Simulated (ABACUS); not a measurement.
System: zincblende InP, space group F-43m (No. 216), 2 atoms in the primitive cell.

```cif
data_structure
_symmetry_space_group_name_H-M 'F-43m'
_symmetry_Int_Tables_number 216
_cell_length_a 5.8610
_cell_length_b 5.8610
_cell_length_c 5.8610
_cell_angle_alpha 90.000
_cell_angle_beta 90.000
_cell_angle_gamma 90.000
_cell_volume 201.33
loop_
_atom_site_label
_atom_site_type_symbol
_atom_site_symmetry_multiplicity
_atom_site_Wyckoff_symbol
_atom_site_fract_x
_atom_site_fract_y
_atom_site_fract_z
_atom_site_occupancy
In1 In 4 a 0.00000 0.00000 0.00000 1
P1 P 4 c 0.25000 0.25000 0.25000 1
```

Level of theory: OLYP, PseudoDojo NC SR 0.5 PBE standard, no spin polarisation, no spin-orbit coupling, 966 eV cutoff, Fermi-Dirac smearing of 0.05 eV; code ABACUS 3.10.1.

What does the calculation give for the electronic structure? The path is Γ–X–W–K–Γ–L–U–W–L–K|U–X.

The bands leave a gap. The gap along this path is 1.01 eV and direct: both edges lie at Γ. Three bands meet at the valence-band top at Γ: it is triply degenerate (spin aside). The top valence band spans 2.8 eV and the lowest conduction band 3.5 eV. The direct gaps are 1.01 eV at Γ, 2.71 eV at L and 4.42 eV at X.

The density is read from an earlier self-consistent run, whose mesh may be coarse. The potentials were made for another functional. Spin-orbit coupling is left out, which matters for In. LDA, GGA and most meta-GGA functionals understate gaps.

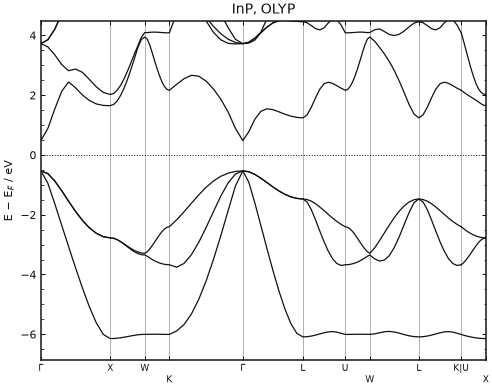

Band structure. Energies are counted from the Fermi level.

The ABACUS run behind this (2 atoms in its input, one SCF iteration) took 10 s (wall time) on 4 MPI ranks of Intel Xeon Platinum 8488C (Sapphire Rapids). Command: `OMP_NUM_THREADS=1 mpirun -np 4 abacus > log`. The host was shared with other jobs, which can slow a run.
